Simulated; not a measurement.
Ge

Input file:

```
crystal:
  lattice:
    - [0.0, 2.88574, 5.115665]
    - [2.630497, 0.0, 5.115665]
    - [2.630497, 2.88574, 0.0]
  atoms:
    - { symbol: Ge, position: [0.72649, 0.27351, 0.72649] }
    - { symbol: Ge, position: [0.27351, 0.72649, 0.27351] }
    - { symbol: Ge, position: [0.218133, 0.218133, 0.781867] }
    - { symbol: Ge, position: [0.781867, 0.781867, 0.218133] }
hamiltonian:
  xc: { exchange: pbe, correlation: pbe, exx: { coeff: 0.4, omega: 0.2 } }
  pseudopotentials: { kind: paw }
kpoints:
  mp_grid: { grid: [4, 4, 4] }
scf:
  occupations: { method: fermi_dirac, width: 0.05 }
output:
  forces: true
  stress: true
  eigenvalues: true
  write_density: true
  write_potential: true
  elf: true
  volumetric_format: npy
```

Below, planes, directions and counts refer to the conventional cell (a = 5.26 Å, b = 5.77 Å, c = 10.23 Å, α = 90.00°, β = 90.00°, γ = 90.00°).

Space group Fmmm; a cell that goes back to a database of computed crystals (as listed there, or changed since), not necessarily the ambient phase; computed pressure about −5 GPa in this cell.

The calculation used an electronic-structure code, Kohn-Sham DFT of a periodic cell, HSE06 form with a typed share of exact exchange, built-in PAW.

Core electrons are frozen (PAW), and the valence fields are smoothed inside the atomic spheres.

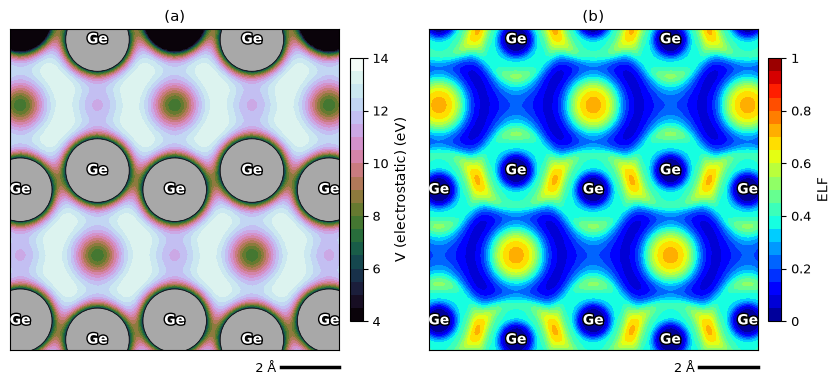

Figure 1. (a) electrostatic potential energy of an electron; (b) electron localisation function on the (010) plane of the conventional cell. Grey discs cover the atomic cores in the potential map.

Question: What do the fields say about this system?

Answer:
- Atoms in the plane: Ge.
- Ge–Ge (2.71 Å): the ELF peaks at about 0.70 between the atoms.
- Outside the cores the potential energy rises away from the atoms and is highest about 2.0 Å from the nearest atoms; its zero is arbitrary.

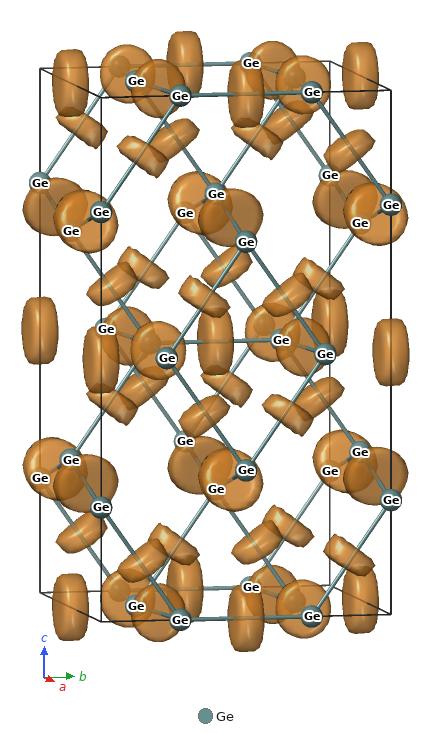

Figure 2. Isosurface of the electron localisation function at 0.55 (orange), seen slightly off an axis. Only the valence region is drawn (cores and ρ < 0.01 e/Å³ removed). Sticks mark near contacts.

Question: What do the ELF domains correspond to?

Answer: The surface consists of 36 regions between bonded Ge–Ge atoms, counted in one cell of 16 atoms. Regions shared between cells count once. Profiles from the grid: Ge–Ge (2.61 Å): the ELF peaks at about 0.70 between the atoms.

Question: Does the calculation give a band gap?

Answer: It is metallic or semimetallic at this level of theory: no gap opens.

A run of the calculation behind this (4 atoms in its input) took 83 s (wall time) on 2 threads of Intel Xeon at 2.7 GHz, with a peak memory of 1.4 GiB. The command was `dft run input.yaml --threads 2 --pin off --max-ram 5632MiB --backend cpu --events-out ev --progress --plain --runs-dir out`. The host was shared, so the time is rough. The program was a development build.
